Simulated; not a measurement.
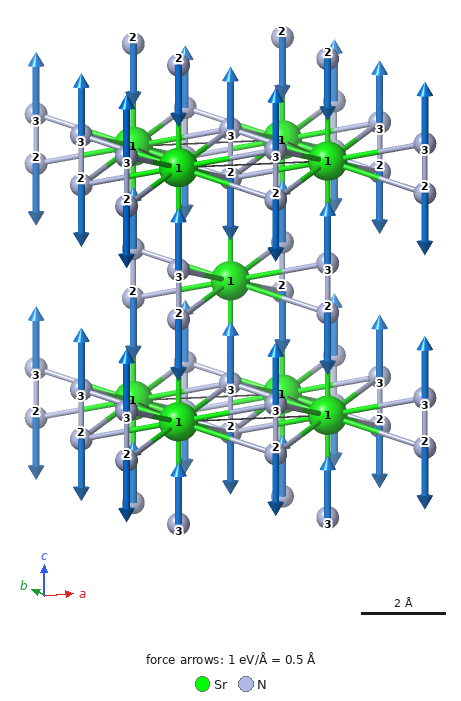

A changed version of crystalline SrN$_{2}$ (set up in I4/mmm), with the computed forces as blue arrows. Besides, all lengths are scaled by −2.0 % (volume −6.0 %). A ball-and-stick model of the conventional cell (2 times the calculation's cell), seen slightly off an axis. Lengths and directions refer to the drawn axes.

These are results of an electronic-structure code, DFT, PBEsol, PAW with the program's default frozen-core files, scalar-relativistic, not measurements. Set-up: plane-wave cutoff 420 eV; k-point mesh 11 × 11 × 11; occupations fermi dirac; smearing width 0.01 eV; no spin polarisation.

**Where do the forces point?**

The atoms keep their fractional coordinates. No relaxation follows. Near-neighbour distances before and after: N–Sr 2.764 → 2.708 Å, N–Sr 2.528 → 2.477 Å, N–N 1.226 → 1.201 Å. The space group stays I4/mmm (No. 139). Energy change: +14.6 meV per atom. The pressure goes from −0.9 to 6.4 GPa. The principal stresses (compression positive) are 14.5 GPa along c and 2.3 GPa across it. The largest forces, 3 eV/Å, act on N2 and N3; on N3 it points along +c.

Cost: of two timed runs behind this (inputs of 3 atoms), the shorter needed 5.3 s of wall time and the longer 37 s, on one thread of Intel Xeon Platinum 8259CL (Skylake/Cascade Lake). The hosts were shared with other jobs. The program was a development build.
